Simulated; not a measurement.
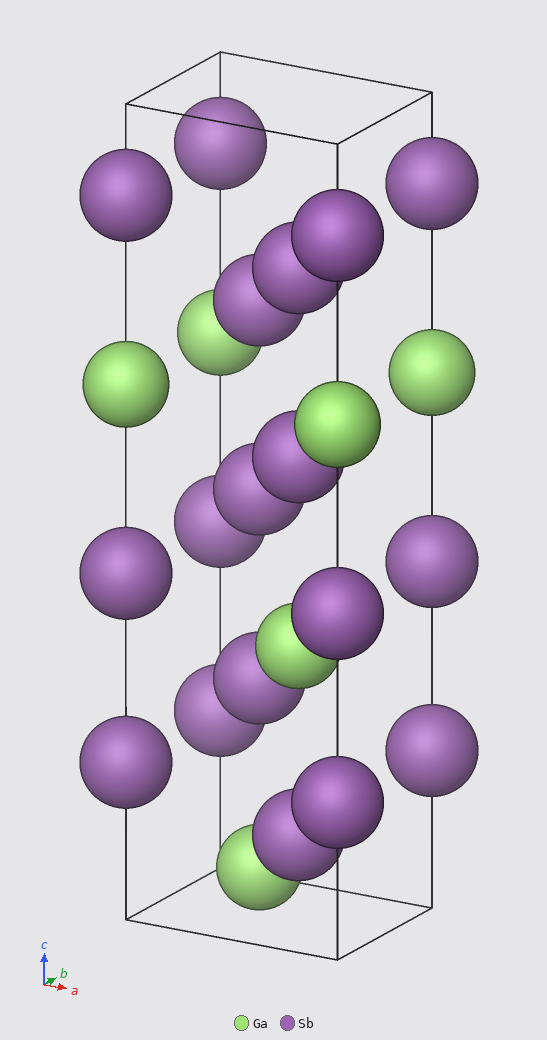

The image is a spheres-only drawing of a crystal, viewed slightly off an axis. Thin lines show the conventional unit cell, with boundary atoms drawn in all their periodic places.

GaSb3, space group P3m1 (No. 156), a = 5.16 Å, b = 5.16 Å, c = 13.64 Å, α = 90.00°, β = 90.00°, γ = 120.00°.

Computational set-up: unnamed code, DFT PBE+D3(BJ), scalar-relativistic, plane waves, PAW, a kinetic-energy cutoff of 420 eV, k-points about 0.13 Å⁻¹ apart, Gaussian smearing of 0.15 eV, no spin polarisation.

### Classify it as metallic or gapped, with the value.

No gap: in this calculation bands cross the Fermi level.

### Which way would the volume go on relaxing?

The computed pressure is -1.4 GPa (stretched: it would shrink).

The initial geometry was a structure listed in the Materials Project. The crystal was then opened or pressed together across a cut. A calculation with the program used it as input.

Cost: a run of the PBE+D3(BJ) single point behind this (12 atoms in its input) needed 2.2 min (wall time) on 2 threads of Arm Neoverse V1, with a peak memory of 1.5 GiB. The host was shared, so the time is rough. The program was a development build.
